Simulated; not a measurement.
## A series of single points on WN₂

System: WN₂ (P-6m2, 3 atoms in the cell).
Method: DFT PBE, scalar-relativistic, plane waves, PAW, no spin polarisation.

The 5 runs differ only in the geometry, by a strain of the cell at fixed fractional positions. Against run 3, the strain is εxx = −0.43 η, εyy = −0.43 η and εzz = η. The structure derives from a Materials Project entry.

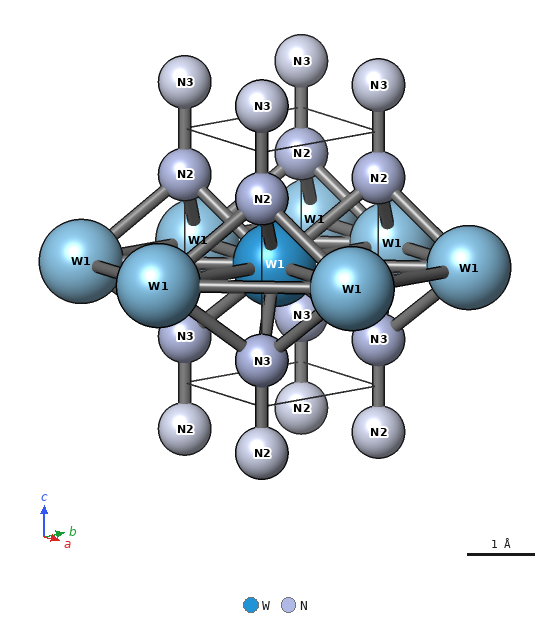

Figure 1. The structure of run 3 (ball-and-stick view of the cell of the calculation, seen slightly off an axis; neighbours outside the cell are drawn fainter; atoms are numbered from 1 in the order of the input).

**Input of run 3**
```yaml
crystal:
  lattice:
    - [2.9252609854, 0.0, 0.0]
    - [-1.4626304927, 2.533350326, 0.0]
    - [0.0, 0.0, 3.85]
  atoms:
    - { symbol: W, position: [0.6666666667, 0.3333333333, 0.5] }
    - { symbol: "N", position: [1.0, 0.0, 0.8182524167] }
    - { symbol: "N", position: [1.0, 0.0, 0.1817475833] }
basis:
  ecutwfc: 520.0
kpoints:
  mp_grid: { grid: [12, 12, 8] }
hamiltonian:
  xc: pbe
scf:
  occupations: { method: gaussian, width: 0.05 }
output:
  forces: true
  stress: true
  eigenvalues: true
```

Command:
```bash
dft run input.yaml --threads 1 --pin off --max-ram 2048MiB --backend cpu --events-out ev --progress --plain --runs-dir out
```

Lattice vectors (Å) and fractional positions of run 3:
```
   2.925261    0.000000    0.000000
  -1.462630    2.533350    0.000000
   0.000000    0.000000    3.850000
W   0.666667  0.333333  0.500000
N   1.000000  0.000000  0.818252
N   1.000000  0.000000  0.181748
```

Run 4 differs from it as follows:
```diff
-    - [2.9252609854, 0.0, 0.0]
-    - [-1.4626304927, 2.533350326, 0.0]
-    - [0.0, 0.0, 3.85]
+    - [2.8434, 0.0, 0.0]
+    - [-1.4217, 2.4624566331, 0.0]
+    - [0.0, 0.0, 4.1004]
```

**Results, with one run withheld**

```tsv
run	strain parameter η (%)	free energy per atom, from the lowest run given (meV)	pressure (GPa)	gap on the mesh (eV)
1	−6.5047	197.32	23.42	0.31
2	−3.2517	61.31	14.32	0.73
3	0.0000	0.00	7.43	1.14
4	6.5031	?	?	?
5	9.7561	185.51	−2.07	0.10
```

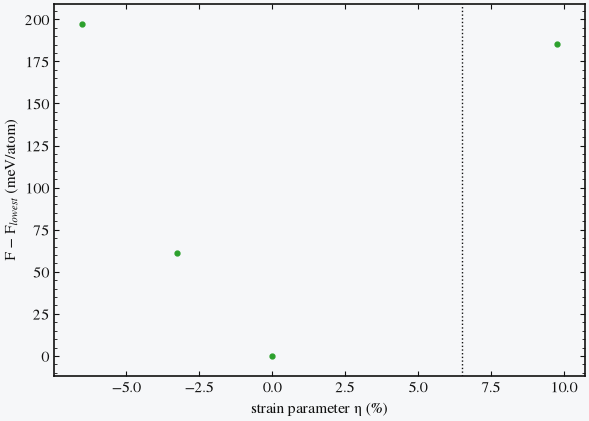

Figure 2. Free energy per atom of the runs given; the dotted line marks run 4.

Estimate the energy of run 4 from the others.

A quadratic polynomial in the coordinate, fitted to the 4 runs given, misses them by at most 3.25 meV per atom. With x = η + 0.0001, it reads F = −2.1655 − 10.577 x + 3.0581 x² (meV per atom). At run 4 it gives 58.38 meV per atom, and the run itself gives 68.57. The fit has its minimum at η = 1.7292 %. So low a polynomial doesn't follow these energies more closely. The gap on the mesh lies between 0.10 eV (run 5) and 1.14 eV (run 3); run 4 has 0.48 eV. These are gaps of this functional on this mesh, which can miss the band edges; they aren't the measured gap.

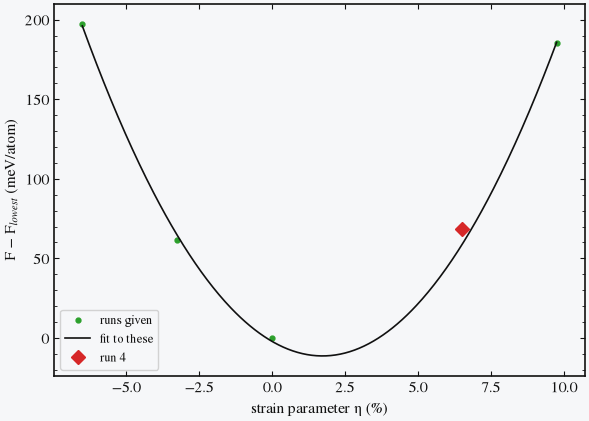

Figure 3. The fit and the withheld run.

**Output, shortened to warnings, some set-up lines, iterations and results (run 4)**
```
Basis set: ecut = 520 eV, 759 PW (Γ), exchange–correlation on 48×48×64 points (8 copies of the dense FFT grid, shifted against one another)
Symmetry: 12 space group operations
k-points: 95 of 1152 (time reversal used)
Initial density: superposition of atomic densities (neutral atoms: chi_scale 0, normalization atom), corrected by the library's trained network
[...]
SCF iter   1: F=—  HF=-11153.401134 eV  |F-HF|=—  |Δ(HF+E_count)|=         —  Δρ=1.19e-2  dr2=4.11e-2  ethr=1.77e-3  ⟨swp⟩=6.0  Hψ=8258  notcnv=0
SCF iter   2: F=—  HF=-11153.396747 eV  |F-HF|=—  |Δ(HF+E_count)|=   4.39e-3  Δρ=4.98e-3  dr2=4.64e-3  ethr=1.71e-4  ⟨swp⟩=2.0  Hψ=2537  notcnv=0
SCF iter   3: F=—  HF=-11153.397112 eV  |F-HF|=—  |Δ(HF+E_count)|=   3.65e-4  Δρ=9.24e-4  dr2=1.22e-4  ethr=1.93e-5  ⟨swp⟩=1.9  Hψ=1841  notcnv=0
SCF iter   4: F=—  HF=-11153.397170 eV  |F-HF|=—  |Δ(HF+E_count)|=   5.81e-5  Δρ=1.85e-4  dr2=2.49e-6  ethr=5.07e-7  ⟨swp⟩=2.2  Hψ=2301  notcnv=0
SCF iter   5: F=—  HF=-11153.397187 eV  |F-HF|=—  |Δ(HF+E_count)|=   1.75e-5  Δρ=3.18e-5  dr2=7.09e-8  ethr=1.04e-8  ⟨swp⟩=2.1  Hψ=2528  notcnv=0
SCF iter   6: F=-11153.397187 eV  HF=-11153.397187 eV  |F-HF|=3.15e-10  |Δ(HF+E_count)|=   9.08e-8  Δρ=2.59e-6  dr2=1.10e-9  ethr=2.96e-10  ⟨swp⟩=3.2  Hψ=6362  notcnv=0
SCF 1 converged in 6 iterations: F = -11153.397187 eV  dr2 = 1.10e-9
SCF converged after 6 iterations
Free energy (F): -11153.397187 eV
Harris-Foulkes:  -11153.397187 eV  (|F-HF|=3.15e-10)
Internal energy: -11153.397187 eV  (E = F + TS)
E sigma→0 (E₀):  -11153.397187 eV
Fermi energy:    17.789297 eV
--- Per-component energies (eV) ---
  E_band       = -87.391507
  E_kinetic    = 713.161264
  E_local      = -1069.790836  (includes V_loc(G=0)·N_el)
  E_nonlocal   = 89.987305
  E_hartree    = 366.714093
  E_xc         = -387.115976
  E_vxc        = -391.627210  (∫ρ·V_xc dr)
  E_paw        = -8816.429028  (= ΣΔE_a)
  E_vpaw       = -162.550760  (= ΣTr[D̂ρ^β])
  E_aug_tail   = -0.000008  (compensation charges beyond the density's cutoff)
  E_ewald      = -2049.924002
  E_smearing   = -0.000000  (= −TS)
  E_closure    = -0.000000  (closes the sum)
  Σ components = -11153.397187   (vs F -11153.397187, Δ=0.00e0)
--- Forces (eV/Å), atoms counted from 1 ---
  atom   1  W      0.00000000     0.00000000     0.00000000
  atom   2  N      0.00000000     0.00000000     0.73425265
  atom   3  N      0.00000000     0.00000000    -0.73425265
  max |Σ_I F_I| component: 0.00e0 eV/Å
--- Stress (GPa, compression-positive) ---
       16.346354       0.000000       0.000000
        0.000000      16.346354       0.000000
        0.000000       0.000000     -34.602199
  P = ⅓ Tr σ = -0.6365 GPa (-6.365 kbar)
```

Notes: Spin–orbit coupling is left out, which matters for W.

Timing: 5 timed runs behind this (PBE single point; inputs of 3 atoms) took 2.2 to 3.2 s of wall time each (median 2.4 s), on one thread of Intel Xeon 6975P-C (Granite Rapids). The hosts were shared with other jobs. The program was a development build.
